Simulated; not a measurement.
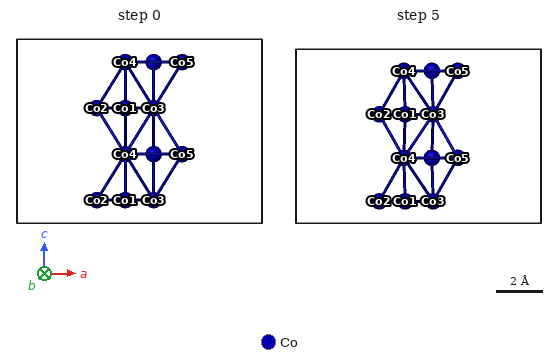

The structure of a wire of composition Co before (left) and after (right) a relaxation, at one scale.

The picture is a ball-and-stick view of the 2 repeat of the cell, with the vacuum cut short, seen along the b axis.

Case: wire along [0 0 1], 6 atoms a period.

The calculation used DFT PBE, scalar-relativistic, plane waves, PAW.

Input
```yaml
crystal:
  lattice:
    - [12.7, 0.0, 0.0]
    - [0.0, 12.9, 0.0]
    - [0.0, 0.0, 4.0330685337]
  atoms:
    - { symbol: Co, position: [0.4509100653, 0.3604866261, 0.25], spin: 1.86 }
    - { symbol: Co, position: [0.352730196, 0.5279026748, 0.25], spin: 1.86 }
    - { symbol: Co, position: [0.5490899347, 0.5279026748, 0.25], spin: 1.86 }
    - { symbol: Co, position: [0.4509100653, 0.4720973252, 0.75], spin: 1.86 }
    - { symbol: Co, position: [0.647269804, 0.4720973252, 0.75], spin: 1.86 }
    - { symbol: Co, position: [0.5490899347, 0.6395133739, 0.75], spin: 1.86 }
basis:
  ecutwfc: 420
kpoints:
  mp_grid: { grid: [1, 1, 8] }
hamiltonian:
  xc: pbe
scf:
  occupations: { method: gaussian, width: 0.05 }
output:
  forces: true
  stress: true
  eigenvalues: true
  populations: true
  write_density: true
  write_potential: true
  elf: true
  volumetric_format: npy
magnetization:
  spin_polarized: true
relax:
  adjacent_minimum: "off"
  f_tol: 0.02
  max_steps: 45
  cell: { fix: [a, b, alpha, beta, gamma], stress_tol: 0.03 }
```

Launched with:
```bash
dft run input.yaml --threads 4 --pin off --max-ram 9216MiB --backend cpu --events-out ev --progress --plain --runs-dir out
```

> Summarise the run.

Over 4 accepted moves (5 points after the start) the energy falls by 0.989 eV per cell of the calculation. The largest force component goes from 1.9 to 0.017 eV/Å. At 1 point the geometry stayed and the basis and grid were re-selected for the new cell (energy shift of 3.8 meV per cell of the calculation at most each time). The largest moves relative to the structure's centre, 0.15 Å, are those of Co1, Co2, Co5 and Co6. Along the periodic axis the drawn cell goes c 8.066 → 7.632 Å (−5.4 %). Among the contacts that change: Co1–Co2 2.494 → 2.274 Å, Co1–Co4 2.478 → 2.298 Å, Co1–Co3 2.494 → 2.364 Å, Co3–Co4 2.478 → 2.416 Å. Among the angles between lasting bonds that change: Co3–Co5–Co3 108.9° → 112.2°, Co3–Co5–Co4 59.8° → 62.4°. The run took 2 min on 4 threads of Intel(R) Xeon(R) Platinum 8259CL CPU @ 2.50GHz (Skylake/Cascade Lake), with other jobs on the host, peak memory 1.5 GiB.

Limits of the set-up: the k-point mesh may be coarse for a cell with partly filled bands.
